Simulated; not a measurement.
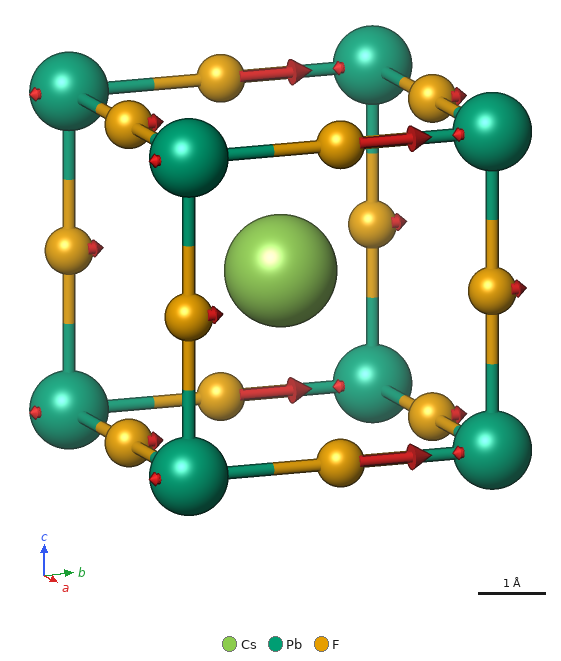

One vibrational mode of crystalline CsPbF$_{3}$ at the zone centre. The red arrows give the relative displacements of the atoms. A ball-and-stick model of the cell of the calculation, seen slightly off an axis. Only the shorter bonds are drawn.

Computed with DFT PBE, scalar-relativistic, plane waves, PAW.

The input:
```yaml
crystal:
  lattice:
    - [4.9053882206, 0.0, 0.0]
    - [0.0, 4.9053882206, 0.0]
    - [0.0, 0.0, 4.9053882206]
  atoms:
    - { symbol: Cs, position: [0.5, 0.5, 0.5] }
    - { symbol: Pb, position: [0.0, 0.0, 0.0] }
    - { symbol: F, position: [0.5, 0.0, 0.0] }
    - { symbol: F, position: [0.0, 0.5, 0.0] }
    - { symbol: F, position: [0.0, 0.0, 0.5] }
basis:
  ecutwfc: 420
kpoints:
  mp_grid: { grid: [6, 6, 6] }
hamiltonian:
  xc: pbe
scf:
  occupations: { method: gaussian, width: 0.05 }
output:
  eigenvalues: true
phonons:
  method: fd
  supercell: [1, 1, 1]
  amplitude: 0.02
  eigenvectors: true
  dielectric: false
```

Command:
```bash
dft run input.yaml --threads 2 --pin off --max-ram 5120MiB --backend cpu --events-out ev --progress --plain --runs-dir out
```

Frequencies are those without the non-analytic (LO–TO) term.

Describe the mode and give its frequency.

Answer. This is the T₁u mode (triply degenerate; one member of the set is drawn) at 17.5 meV, the highest optical level (1 lower level is imaginary, so the structure is unstable), infrared-active by symmetry. The Cs atoms hardly move; all motion is along b; it stretches the shortest F–Pb bonds (2.45 Å); the kinetic energy is shared as F 83 %, Pb 17 %.

The PBE phonon run behind this needed 25 s of wall time on 2 threads of Arm Neoverse V1, with a peak memory of 0.49 GiB. The host was shared with other jobs. The program was a development build.
